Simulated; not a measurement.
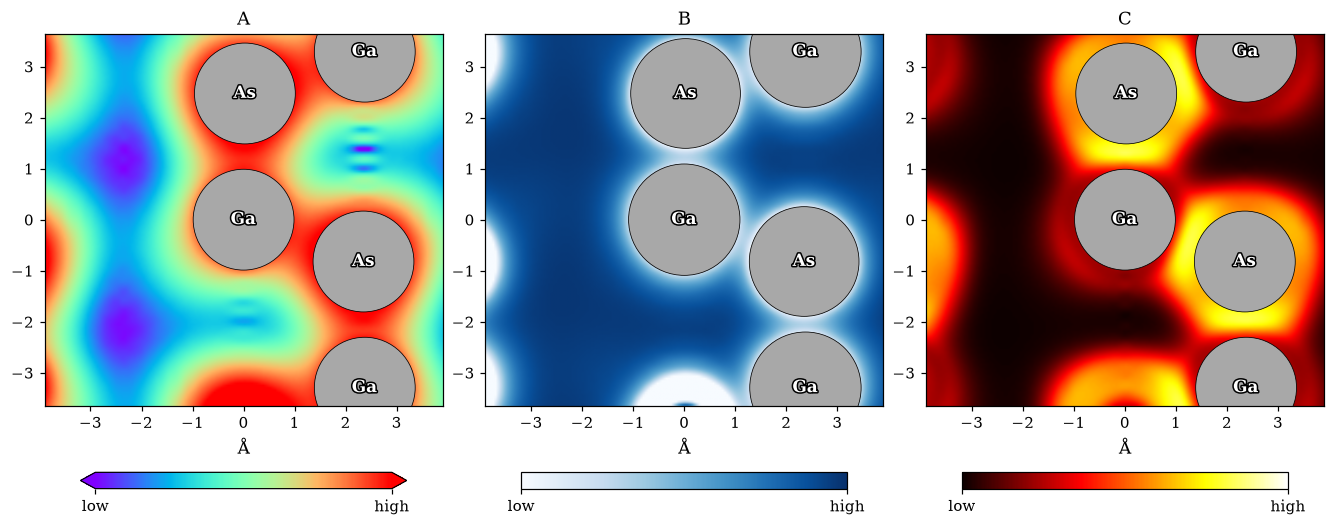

GaAs: 3 fields on the (100) plane of the conventional cell, with unlabelled colour scales. Grey discs cover the atomic cores.

Space group Cmc2₁; a structure from a database of computed crystals, not necessarily the ambient phase; started from the database structure prototype, which need not be the ambient phase; changed on purpose from its base cell (uniaxial y strain +2.5%).

Level of theory: DFT, HSE06, plane waves, PAW.

**The panels show electron localisation function, electrostatic potential energy of an electron and valence pseudo-density in some order. Assign them.**

Panel A: valence pseudo-density. Panel B: electrostatic potential energy of an electron (low next to the atoms, rising into the space between them). Panel C: electron localisation function. From the grid: Ga–As (2.47 Å): ρ is about 0.48 e/Å³ halfway; the ELF peaks at about 0.85 between the atoms: a shared electron pair.

Run time: the HSE06 single point behind this (4 atoms in its input) needed 7.4 min of wall time on 4 threads of Intel Xeon at 2.5 GHz (Skylake/Cascade Lake), with a peak memory of 3.4 GiB. The host was shared, and the program was a development build.
